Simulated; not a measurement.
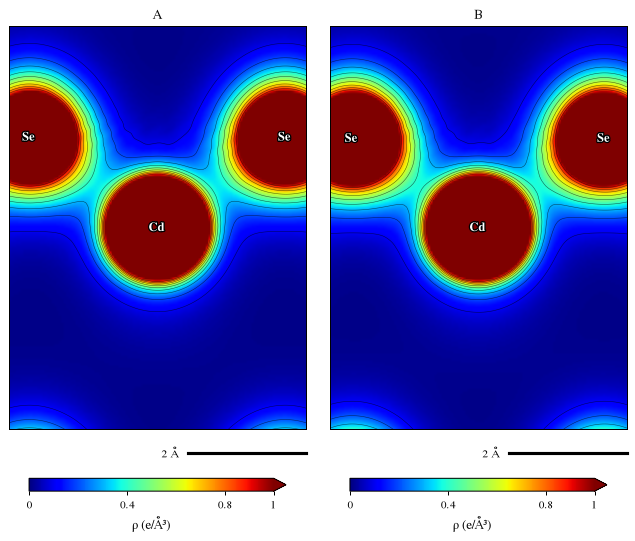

CdSe. The valence electron density of two cells that differ in size, on the (011̄) plane of each (indices in the axes of the calculation cell), at one length scale and on one colour scale; one has 27.8 and the other 28.9 Å³ an atom.

Computed with Kohn-Sham DFT of a periodic cell, r2SCANh, built-in PAW.

The density is the valence pseudo-density of a PAW calculation; it isn't the true density close to the nuclei.

The larger cell:

```xyz
2
Lattice="0.0000 3.0703 3.0703 3.0703 0.0000 3.0703 3.0703 3.0703 0.0000" Properties=species:S:1:pos:R:3 pbc="T T T"
Cd    0.0000    0.0000    0.0000
Se    1.5351    1.5351    1.5351
```

The smaller cell: a = 4.283 Å, b = 4.283 Å, c = 4.283 Å, α = 60.00°, β = 60.00°, γ = 60.00°.

Q: Which panel shows the smaller cell, and what does the compression change?

A: Panel B is the smaller cell, by 4 % in volume. From the larger cell to the smaller, the shortest Cd–Se contact goes from 2.66 to 2.62 Å, and the density at its midpoint from 0.37 to 0.39 e/Å³; the pressure goes from −0.3 to 2.0 GPa; the Kohn–Sham gap goes from 1.6 eV to 1.7 eV.

Wall time of the runs with 2 atoms in the input: r2SCANh single point, 14 s; r2SCANh band structure, 2 min. They ran on 2 threads of Arm Neoverse V2. The times give a sense of scale, and aren't a controlled comparison. The hosts were shared, and the program was a development build.
